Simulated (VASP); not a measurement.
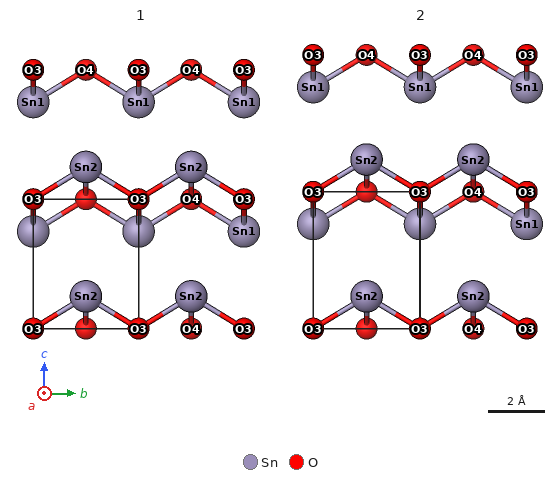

Two geometries of crystalline SnO (set up in P4/nmm), drawn at one scale. One is the start of a relaxation, the other its converged end. Style: ball-and-stick. Shown: the cell of the calculation, repeated 1 × 2 × 2 with one cell outlined, along the a axis.

Level of theory: VASP, Kohn-Sham DFT of a periodic cell, LDA, VASP PAW LDA potentials, recommended. Settings: plane-wave cutoff 600 eV; k-point mesh 6 × 6 × 6; occupations gaussian; smearing width 0.02 eV; no spin polarisation.

> Which of the two is the end point?

Structure 1 is the relaxed one. The run lets cell and atoms move. The energy falls by 11.4 meV per atom in 13 geometry steps. Largest force component: 0.14 eV/Å at the start, 0.0035 eV/Å at the end. The pressure goes from −3.07 to 0.11 GPa. The largest moves relative to the cell, 0.063 Å, are those of Sn1 and Sn2. Sn1 goes along −c. O stays in place. Cell: a = b 3.814 → 3.764 Å (−1.3 %), c 4.887 → 4.621 Å (−5.4 %). Volume −7.9 %. Near-neighbour distances that change, for instance: Sn1–O3 2.227 → 2.206 Å. The space group stays P4/nmm (No. 129).

Limits of the set-up: without a dispersion correction the spacing of layers or molecules that only dispersion holds together is unreliable.

Timing: the LDA cell relaxation behind this (4 atoms in its input) took 6 min (wall time) on 2 MPI ranks of Intel Xeon Platinum 8375C (Ice Lake). Launch command: `mpirun -np 2 vasp_std > vasp.out`. The host was shared, so the time is rough.
